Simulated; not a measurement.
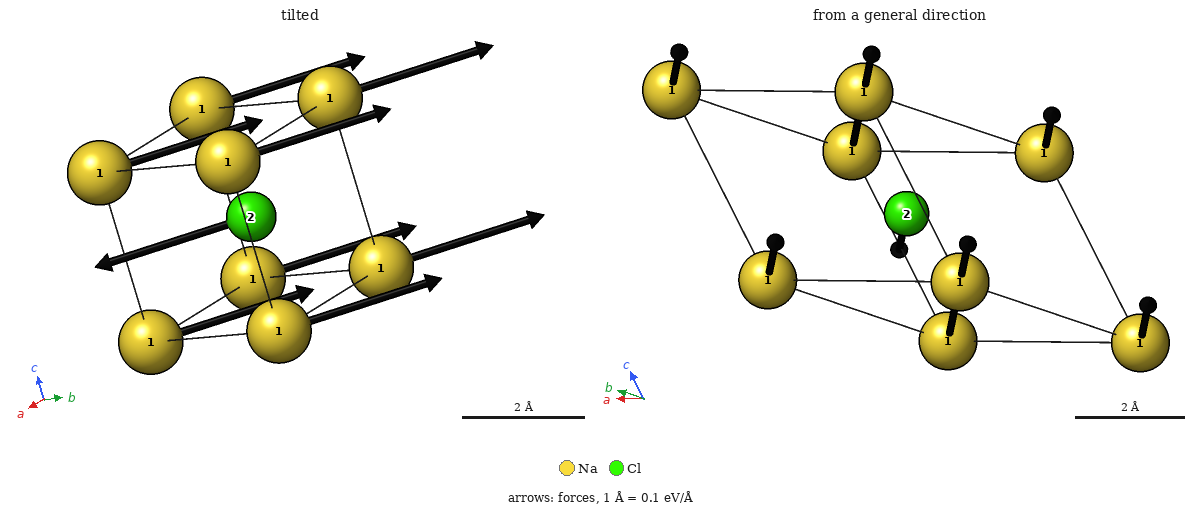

The structure above is drawn in spheres-only style and viewed slightly off an axis and from a general direction. The parallelepiped is the simulation cell. The arrows are the computed forces on the atoms.

System: NaCl. Setup: DFT PBEsol, scalar-relativistic, plane waves, PAW; wavefunction cutoff 420 eV, 8×8×8 k-mesh, Gaussian smearing of 0.05 eV, no spin polarisation.

Are the atoms in equilibrium?

Answer. No. The atoms still feel forces of up to about 0.23 eV/Å, far above a usual threshold of 0.01 to 0.03 eV/Å.

On which atom is the force largest?

Answer. Na1 and Cl2, about 0.23 eV/Å.

Starting structure: a measured structure from the Crystallography Open Database. The cell was then strained or its atoms displaced on purpose. A calculation with the program used it as input.

The PBEsol single point behind this (2 atoms in its input) took 8.2 s (wall time) on one thread (processor not recorded). Command: `dft run input.yaml --threads 1 --pin off --max-ram 1228MiB --backend cpu --events-out ev --progress --plain --runs-dir out`. The program was a development build.
